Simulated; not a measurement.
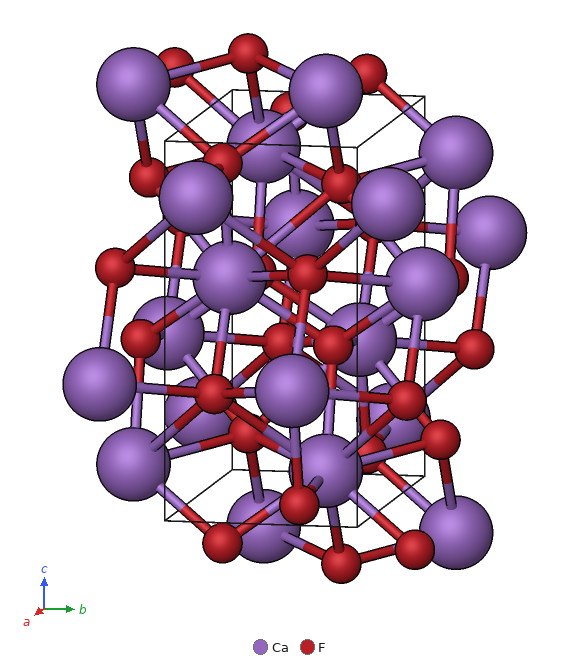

An orthographic ball-and-stick view of the structure, slightly off an axis. The lines enclose the conventional unit cell; boundary atoms appear with their images. Bonds that leave the box are completed with the atoms at their other ends.

CaF2, space group Pnma (No. 62), a = 5.927 Å, b = 3.563 Å, c = 6.972 Å, α = 90.00°, β = 90.00°, γ = 90.00°. The structure comes from a structure listed in the Materials Project. Earlier steps of the study, as a rule a relaxation of our own, may have changed the cell and positions, so they can lie some per cent off the listed ones. It was run through an electronic-structure code as a DFT input.

This one geometry was computed with an electronic-structure code (DFT, plane waves, PAW) at four levels of theory: HSE06, PBE0, PBE and r2SCAN. It was relaxed beforehand with r2SCAN.

> Which level gives the highest pressure at this volume, and what does that say about its equilibrium volume?

Highest: PBE (3.9 GPa), which points to the largest equilibrium volume. Lowest, with the smallest volume: r2SCAN (0.0 GPa). Levels within 0.5 GPa of each other can't be told apart.

> How does the band gap change with the level of theory?

PBE: a gap of 7.84 eV, direct; r2SCAN: a gap of 8.73 eV, direct; HSE06: a gap of 10.02 eV, direct; PBE0: a gap of 10.77 eV, direct.

> Collect the results in a table.

| level | cutoff (eV) | k-mesh of the run's cell | gap (eV) | pressure (GPa) |
| --- | --- | --- | --- | --- |
| HSE06 | 420 | 4×4×2 | 10.02 | 1.6 |
| PBE0 | 420 | 4×4×2 | 10.77 | 1.4 |
| PBE | 420 | 4×8×4 | 7.84 | 3.9 |
| r2SCAN | 500 | 4×8×4 | 8.73 | 0.0 |

Gaps are taken on the k-mesh, the band path or extra points of each run.

Wall-clock times with 12 atoms in the input: r2SCAN single point, 5.2 s; PBE band structure, 5.8 s; HSE06 single point, 31 s; PBE0 single point, 32 s. They ran on one NVIDIA H100 GPU, with 2 threads of AMD EPYC 7R13 (Zen 3). Each time covers all that its run computed. The hosts were shared, so the times are rough. The program was a development build.
